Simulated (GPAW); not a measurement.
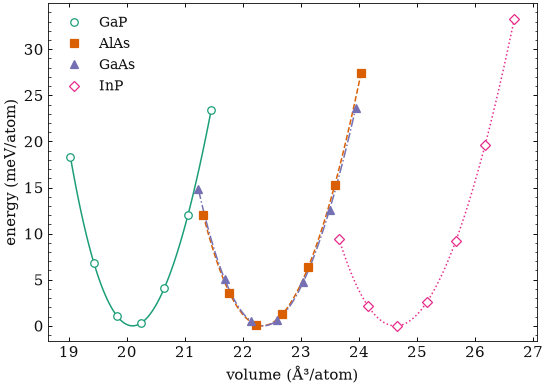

The figure shows the energy against volume, with one curve for each compound, for AlAs, GaAs, GaP and InP (all in space group F-43m (No. 216)).

Computed with GPAW 26.7.0: PAW DFT in plane waves, on a grid or in atomic orbitals, no spin polarisation; energies at scaled volumes of the given cell, shape and fractions fixed, counted from the fit's minimum, third-order Birch-Murnaghan fit. Level: PBEsol with D3(BJ).

```
       setting                                                value
   occupations                                          Fermi–Dirac
smearing width                                              0.05 eV
    potentials  PAW data sets made by gpaw setup for the functional
   wave cutoff                                               600 eV
```

Settings that differ: GaP: k mesh 8×8×8; AlAs: k mesh 8×8×8; GaAs: k mesh 8×8×8; InP: k mesh 6×6×6.

Give the values behind the plot as a table.

GaP:
```tsv
volume (Å³/atom)	energy (meV/atom)
19.03	18.34
19.43	6.84
19.84	1.02
20.24	0.28
20.65	4.10
21.05	11.97
21.45	23.46
```

AlAs:
```tsv
volume (Å³/atom)	energy (meV/atom)
21.31	12.07
21.77	3.57
22.22	0.13
22.67	1.23
23.13	6.42
23.58	15.27
24.04	27.43
```

GaAs:
```tsv
volume (Å³/atom)	energy (meV/atom)
21.23	14.79
21.69	5.06
22.14	0.51
22.59	0.58
23.04	4.77
23.49	12.61
23.95	23.67
```

InP:
```tsv
volume (Å³/atom)	energy (meV/atom)
23.66	9.42
24.16	2.12
24.66	0.01
25.17	2.55
25.67	9.25
26.17	19.62
26.68	33.27
```

Timing: 4 timed runs behind this (PBEsol+D3(BJ) equation of state; inputs of 2 atoms) took 40 to 67 s of wall time each, on one thread of various AMD EPYC, Arm Neoverse and Intel Xeon processors. The hosts were shared, so the times are rough.
